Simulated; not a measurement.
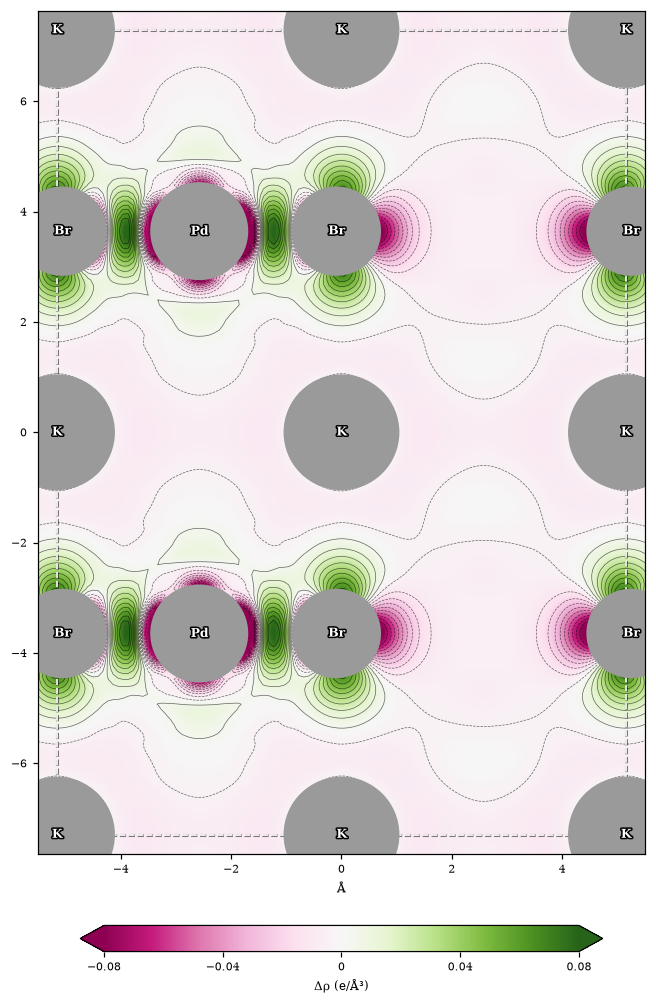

K₂PdBr₆. Bonding charge density, ρ(crystal) − Σ ρ(neutral atoms): a map on the (011) plane of the conventional cell, with grey discs over the atomic cores. Cores are masked to 1.0 Å (K), 0.9 Å (Pd) and 0.8 Å (Br).

Space group Fm-3m. The cell comes from a database of computed structures, not from a measurement.

These are results of DFT PBE, scalar-relativistic, plane waves, PAW, not measurements.

In a PAW calculation such maps are meaningful between the atoms, not at the nuclei.

### Read the map: where is density gained and where lost?

Br–Pd (2.49 Å): Δρ is +0.07 e/Å³ at the midpoint, where it peaks: covalent bond charge.
Over the whole cell, outside the masked cores, the largest gain, 0.08 e/Å³, lies 1.2 Å from a bromine nucleus and 1.3 Å from a palladium one, and the largest loss lies at the edge of the masked core of Pd.
The rearranged charge, half the integral of |Δρ|, is about 0.20 e an atom.
Bader charges: K +0.87, Pd +0.62 and Br −0.39 e.

Cost of the run: 64 s on 1 thread of Arm Neoverse V1 (shared host), peak memory 0.54 GiB.
